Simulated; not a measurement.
SbAs (space group R-3m, No. 166). Coordinates: a calculation's input that goes back to an entry of the Crystallography Open Database (an earlier step may have relaxed or displaced it).

```cif
data_structure
_symmetry_space_group_name_H-M 'R-3m:H'
_symmetry_Int_Tables_number 166
_cell_length_a 4.0862
_cell_length_b 4.0862
_cell_length_c 10.1499
_cell_angle_alpha 90.000
_cell_angle_beta 90.000
_cell_angle_gamma 120.000
_cell_volume 146.77
loop_
_atom_site_label
_atom_site_type_symbol
_atom_site_symmetry_multiplicity
_atom_site_Wyckoff_symbol
_atom_site_fract_x
_atom_site_fract_y
_atom_site_fract_z
_atom_site_occupancy
Sb1 Sb 3 b 0.33333 0.66667 0.16667 1
As1 As 3 a 0.00000 0.00000 0.00000 1
```

Describe the stacking along c, with columns A (0, 0), B (1/3, 2/3), C (2/3, 1/3) of the hexagonal mesh.

As(A) – Sb(B) – As(C) – Sb(A) – As(B) – Sb(C) (six layers in 10.15 Å).

As and Sb layers alone: ABCABC, the cubic type.

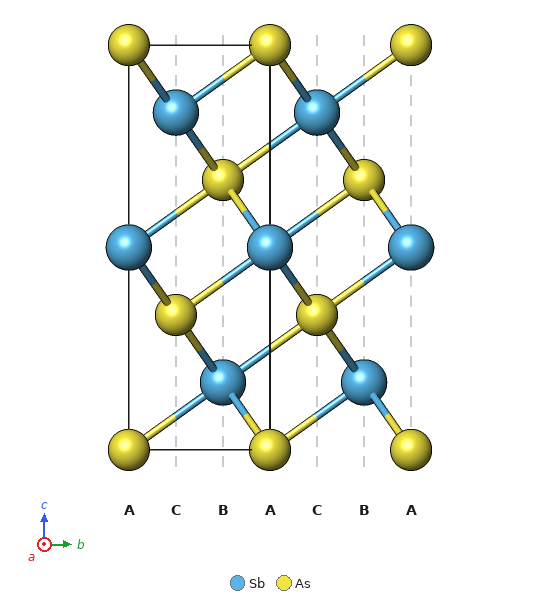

Projection along an edge of the hexagonal mesh, stacking direction c upwards. The dashed lines mark the three columns A (0, 0), B (1/3, 2/3) and C (2/3, 1/3). The sequence starts with the first layer at or above the cell's origin.

Cost: the HSE06 single point behind this (2 atoms in its input) took 6.6 s of wall time on 4 threads (processor not recorded). Command: `dft run input.yaml --threads 4 --pin off --max-ram 3686MiB --backend cpu --events-out ev --progress --plain --runs-dir out`. The program was a development build.
